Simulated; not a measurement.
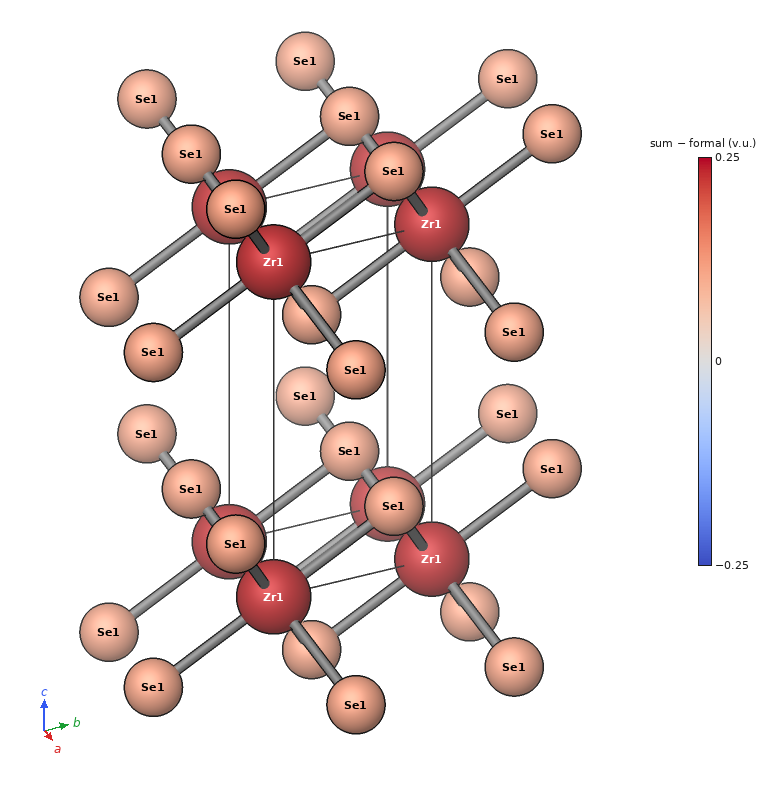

Atoms of ZrSe2 (P-3m1, No. 164) coloured by their computed bond-valence sum less the size of their formal valence (view slightly off an axis).

Bond valence s = exp((R0 − d)/b), R0 fitted to published crystal structures with b = 0.37 Å; R0 in Å: Zr4+–Se 2.553.

Origin of the cell: a calculation's input that goes back to an entry of the Crystallography Open Database (an earlier step may have relaxed or displaced it).

```
Zr Se
1.0
     3.79800    0.00000    0.00000
    -1.89900    3.28916    0.00000
     0.00000    0.00000    6.19200
Zr Se
1 2
Direct
  0.00000 0.00000 0.00000
  0.33333 0.66667 0.25000
  0.66667 0.33333 0.75000
```

Site labels: Zr1 at 0.000, 0.000, 0.000; Se1 at 0.333, 0.667, 0.250.

Which site departs most from its formal valence?

Zr1, whose sum is 4.23 against 4: it is overbonded, its bonds being short for the ion.

Give the sums of all sites.

```csv
site,"x, y, z",formal valence,bond-valence sum,difference
Zr1,"0.000, 0.000, 0.000",+4,4.23,0.23
Se1,"0.333, 0.667, 0.250",−2,2.12,0.12
```

Is the structure strained by this measure?

The global instability index (root mean square of the differences over all atoms) is 0.16 v.u.: moderate strain, common in real structures. The cell was not relaxed for this table, and a volume that is off by a few per cent shifts all sums together.

Timing: the PBEsol single point behind this (18 atoms in its input) needed 8.1 s of wall time on 4 threads of Arm Neoverse V2. Command: `dft run input.yaml --threads 4 --pin off --max-ram 5120MiB --backend cpu --events-out ev --progress --plain --runs-dir out`. The host was shared, and the program was a development build.
